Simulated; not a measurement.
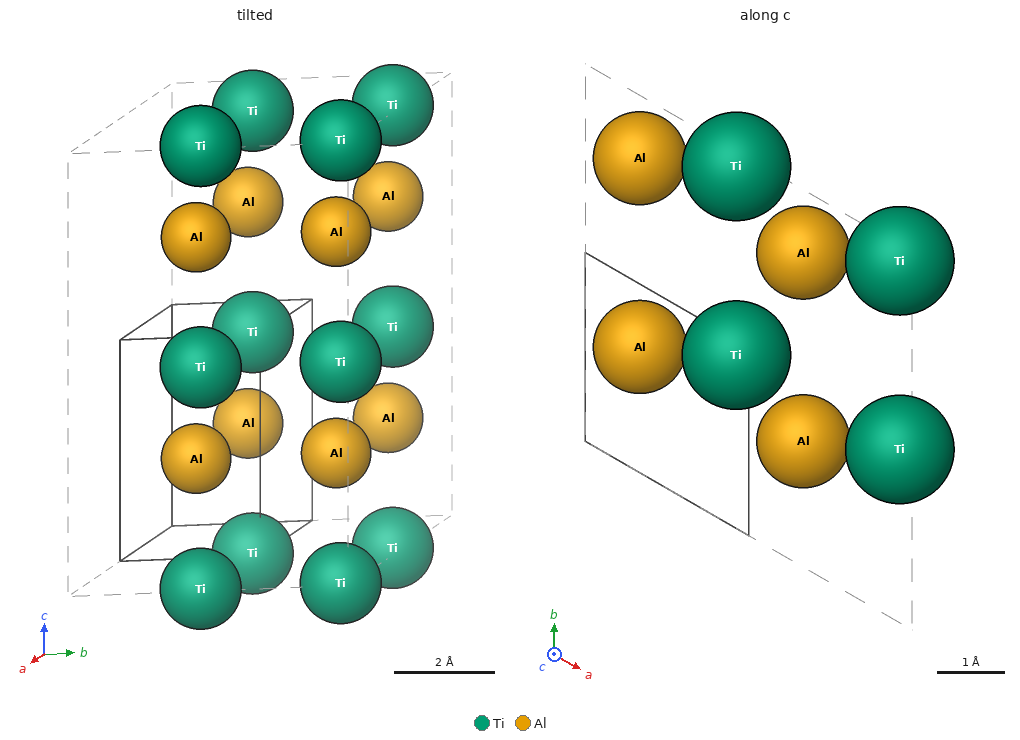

Spheres-only representation of a periodic structure, projected slightly off an axis and along the c axis. The solid frame is a single simulation cell within a 2×2×2 block.

Input deck:
```yaml
crystal:
  lattice:
    - [2.8478212847, 0.0, 0.0]
    - [-1.4239106423, 2.466285578, 0.0]
    - [0.0, 0.0, 4.6199447394]
  atoms:
    - { symbol: Ti, position: [-0.0756613679, -0.0810936097, 0.0] }
    - { symbol: Al, position: [0.3333333333, 0.6666666667, 0.5] }
basis:
  ecutwfc: 420
kpoints:
  mp_grid: { grid: [24, 24, 14] }
hamiltonian:
  xc: pbesol
scf:
  occupations: { method: gaussian, width: 0.15 }
output:
  forces: true
  stress: true
  eigenvalues: true
  write_density: true
  write_potential: true
  elf: true
  volumetric_format: npy
```
Run as:
```sh
dft run input.yaml --threads 2 --pin off --max-ram 5120MiB --backend cpu --events-out ev --progress --plain --runs-dir out
```

Electronic-structure method: DFT PBEsol, scalar-relativistic, plane waves, PAW. Parameters: an energy cutoff of 420 eV, k-point mesh 24×24×14, Gaussian smearing of 0.15 eV, no spin polarisation.

> Classify it as metallic or gapped, with the value.

No gap: in this calculation bands cross the Fermi level.

> Give the pressure and its sign.

The computed pressure is 0.5 GPa (compressed: it would expand). The stress isn't hydrostatic: its largest component is 3.4 GPa in size.

The structure was taken from a structure listed in the Materials Project. The cell was then strained or its atoms displaced on purpose. The program was used for an electronic-structure calculation on it.

Run time: the PBEsol single point behind this (2 atoms in its input) took 24 s (wall time) on 2 threads of Intel Xeon 6975P-C (Granite Rapids), with a peak memory of 1.3 GiB. The host was shared with other jobs. The program was a development build.
